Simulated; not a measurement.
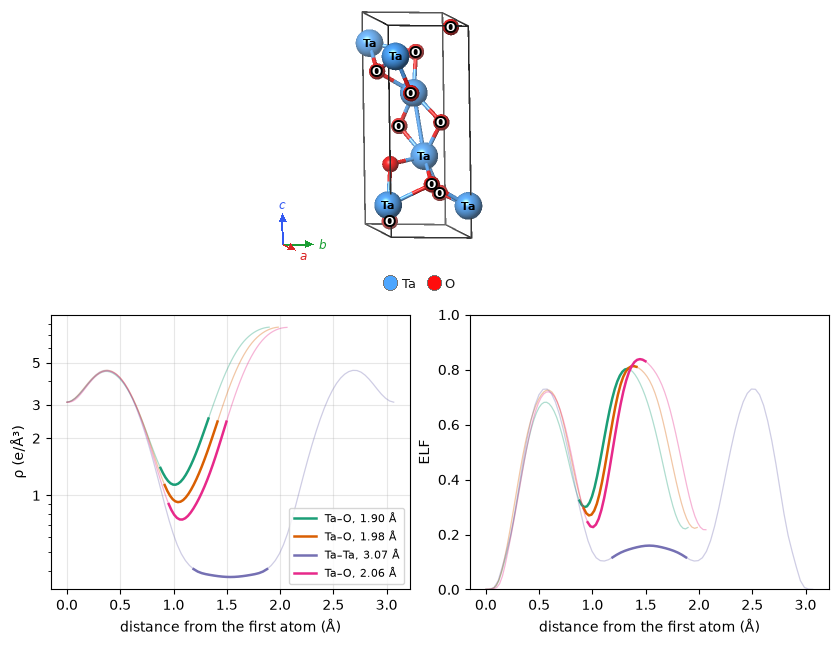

Ta₂O₅. Valence electron density and ELF along straight lines between neighbouring atoms. Thin, pale parts lie inside the atomic spheres. The structure is drawn too.

Space group C2; a cell that goes back to a database of computed crystals (as listed there, or changed since), not necessarily the ambient phase.

Level of theory: DFT PBEsol, scalar-relativistic, plane waves, PAW.

In a PAW calculation such maps are meaningful between the atoms, not at the nuclei.

```
Ta O
1.0
    -2.96215    2.53804   -0.01669
    -2.96215   -2.53804   -0.01669
     0.56667    0.00000   10.20793
Ta O
4 10
Direct
  0.91491 0.99515 0.14612
  0.41491 0.49515 0.64612
  0.50485 0.58509 0.35388
  0.00485 0.08509 0.85388
  0.69255 0.10158 0.32574
  0.19255 0.60158 0.82574
  0.23689 0.36621 0.47816
  0.73689 0.86621 0.97816
  0.97760 0.52240 0.25000
  0.47760 0.02240 0.75000
  0.13379 0.26311 0.02184
  0.63379 0.76311 0.52184
  0.39842 0.80745 0.17426
  0.89842 0.30745 0.67426
```

> Compare the contacts.

Ta–O (1.90 Å): ρ is about 1.2 e/Å³ halfway; the ELF peaks at about 0.80 in the valence shell of O, 0.6 Å from its nucleus, and drops to about 0.30 between the two atoms; no localised pair shows between them.
Ta–O (1.98 Å): ρ is about 0.96 e/Å³ halfway; the ELF peaks at about 0.80 in the valence shell of O, 0.6 Å from its nucleus, and drops to about 0.25 between the two atoms; no localised pair shows between them.
Ta–Ta (3.07 Å): ρ at the midpoint is about 0.37 e/Å³; the ELF is about 0.15 at the midpoint: no shared electron pair shows on this line.
Ta–O (2.06 Å): ρ at the midpoint is about 0.76 e/Å³; the ELF peaks at about 0.85 in the valence shell of O, 0.6 Å from its nucleus, and drops to about 0.25 between the two atoms; no localised pair shows between them.

The PBEsol single point behind this (14 atoms in its input) took 23 s on 2 threads of Intel Xeon Platinum 8488C (Sapphire Rapids), with a peak memory of 0.7 GiB. The command was `dft run input.yaml --threads 2 --pin off --max-ram 5120MiB --backend cpu --events-out ev --progress --plain --runs-dir out`. The host was shared with other jobs. The program was a development build.
